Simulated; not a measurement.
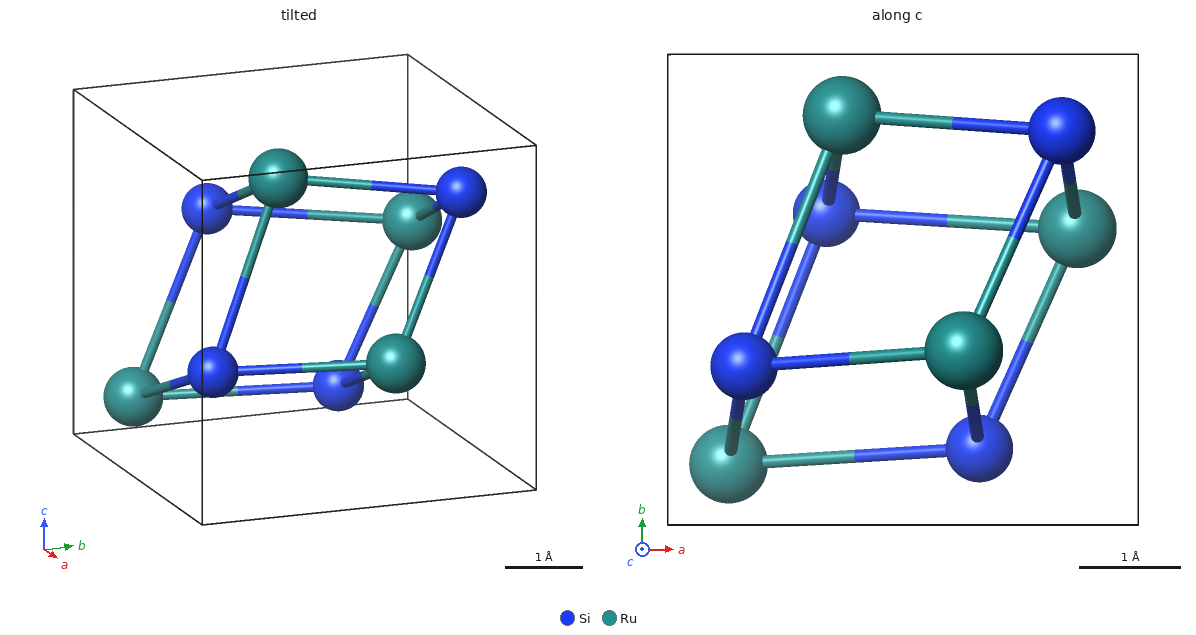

The image is a ball-and-stick drawing of a crystal, viewed slightly off an axis and along the c axis. The edges of the conventional unit cell are marked.

SiRu, space group P2_13 (No. 198), a = 4.705 Å, b = 4.705 Å, c = 4.705 Å, α = 90.00°, β = 90.00°, γ = 90.00°. The structure comes from a structure listed in the Materials Project. Earlier steps of the study may have refined or changed the cell and positions. It was run through an electronic-structure code as a DFT input.

This one geometry was computed with an electronic-structure code (DFT, plane waves, PAW) at six levels of theory: dielectric-dependent PBE0 (fraction 1/eps_inf of PBE), PBE with spin-orbit coupling, r2SCAN0, HSE06, r2SCAN and PBE. It was relaxed beforehand with r2SCAN.

Q: Which level gives the highest pressure at this volume, and what does that say about its equilibrium volume?

A: Highest: PBE with spin-orbit coupling (5.0 GPa) and PBE (4.9 GPa), which points to the largest equilibrium volume. Lowest, with the smallest volume: r2SCAN0 (-7.2 GPa). Levels within 0.5 GPa of each other can't be told apart.

Q: How does the band gap change with the level of theory?

A: PBE with spin-orbit coupling: a gap of 0.16 eV, indirect; PBE: a gap of 0.24 eV, indirect; r2SCAN: a gap of 0.29 eV, indirect; dielectric-dependent PBE0 (fraction 1/eps_inf of PBE): a gap of 0.31 eV, indirect; HSE06: a gap of 0.75 eV, indirect; r2SCAN0: a gap of 1.50 eV, indirect.

Q: Collect the results in a table.

A:
| level | cutoff (eV) | k-mesh of the run's cell | gap (eV) | pressure (GPa) |
| --- | --- | --- | --- | --- |
| dielectric-dependent PBE0 (fraction 1/eps_inf of PBE) | 420 | 4×4×4 | 0.31 | 4.1 |
| PBE with spin-orbit coupling | 420 | 6×6×6 | 0.16 | 5.0 |
| r2SCAN0 | 500 | 4×4×4 | 1.50 | -7.2 |
| HSE06 | 420 | 4×4×4 | 0.75 | -3.9 |
| r2SCAN | 500 | 6×6×6 | 0.29 | 0.0 |
| PBE | 420 | 6×6×6 | 0.24 | 4.9 |

Gaps are taken on the k-mesh, the band path or extra points of each run.

Run times: 6 timed runs behind this (inputs of 8 atoms) took 9.3 to 70 s of wall time each (median 28 s), on 2 threads of AMD EPYC 7R13 (Zen 3), plus one NVIDIA H100 GPU for 4 of the runs. For example: PBE band structure, 11 s on 2 threads; r2SCAN single point, 11 s on 2 threads; HSE06 single point, 44 s on one NVIDIA H100 GPU, with 2 threads; r2SCAN0 single point, 54 s on one NVIDIA H100 GPU, with 2 threads. This isn't a like-for-like benchmark. The hosts were shared, so the times are rough. The program was a development build.
